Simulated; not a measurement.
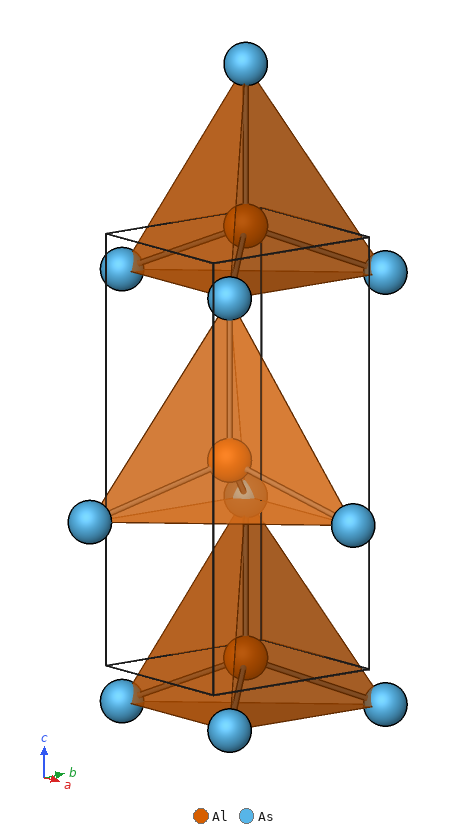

An orthographic polyhedral view of the structure, slightly off an axis. The conventional unit cell is outlined; an atom on or near a face, edge or corner is repeated at each equivalent position. A few atoms beyond the faces are included.

AlAs, space group P6_3mc (No. 186), a = 4.04 Å, b = 4.04 Å, c = 6.64 Å, α = 90.00°, β = 90.00°, γ = 120.00°.

Setup: DFT PBE, scalar-relativistic, plane waves, PAW; a cutoff energy of 420 eV, k-points about 0.17 Å⁻¹ apart, Gaussian smearing of 0.1 eV, no spin polarisation.

### Is the electronic structure metallic or gapped?

A semiconductor at this level, with a gap of 1.69 eV.

### What is the pressure at this volume?

The computed pressure is 0.0 GPa, close to zero.

The structure was taken from a structure listed in the Materials Project, with elements exchanged, so it need not be a known form of the compound. Earlier steps of the study may have refined or changed the cell and positions. A calculation with the program used it as input.

The run behind this (12 atoms in its input, 2 SCF iterations) took 2.5 min of wall time on 2 threads of Arm Neoverse V1, with a peak memory of 0.71 GiB. The host was shared with other jobs. The program was a development build.
